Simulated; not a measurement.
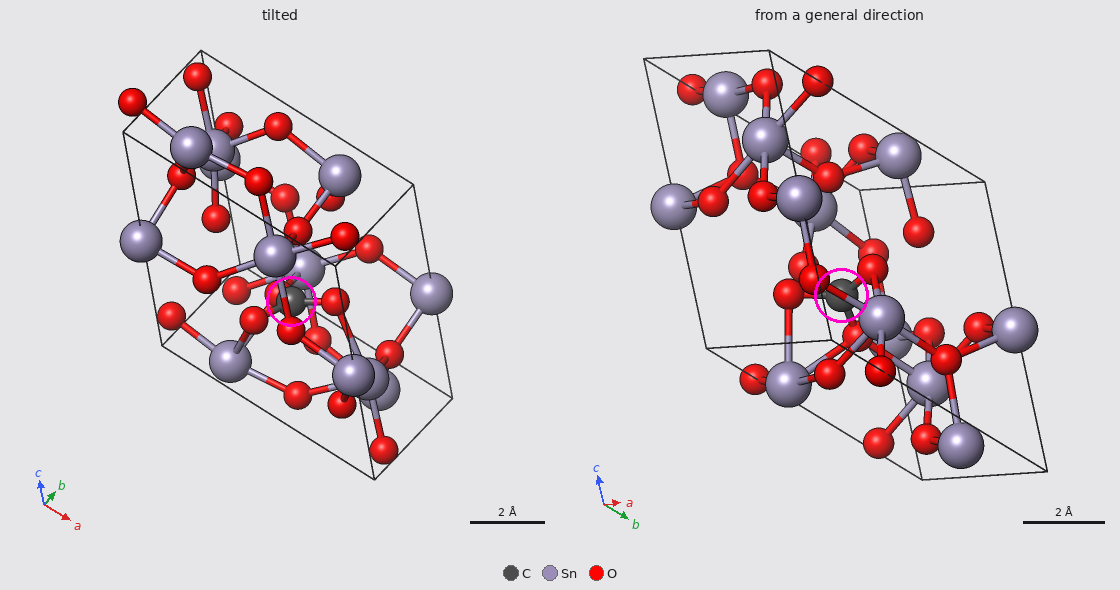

Crystal structure, ball-and-stick style, seen slightly off an axis and from a general direction. The supercell is drawn as a box. The host is SnO2, in a cell of 24 sites, and the cell carries a charge of -1. A ring marks the defect's site.

**Which defect is modelled here, and what are its neighbours?**

Carbon on a tin site (a substitutional impurity). It is bonded to three O in a distorted trigonal planar arrangement at about 1.3 Å.

Computational set-up: DFT PBE, scalar-relativistic, plane waves, PAW, a cutoff energy of 420 eV, 3×3×3 k-mesh, Gaussian smearing of 0.01 eV, collinear spins.

**Does the calculation give a net moment?**

No net moment in this solution.

The atoms were relaxed in the host's cell with the program, DFT PBE, scalar-relativistic, plane waves, PAW.

Time and hardware: the PBE relaxation behind this (24 atoms in its input) took 2.8 min of wall time on 4 threads of Intel Xeon 6975P-C (Granite Rapids), with a peak memory of 1.6 GiB. The machine was shared, so the time is rough. The program was a development build.
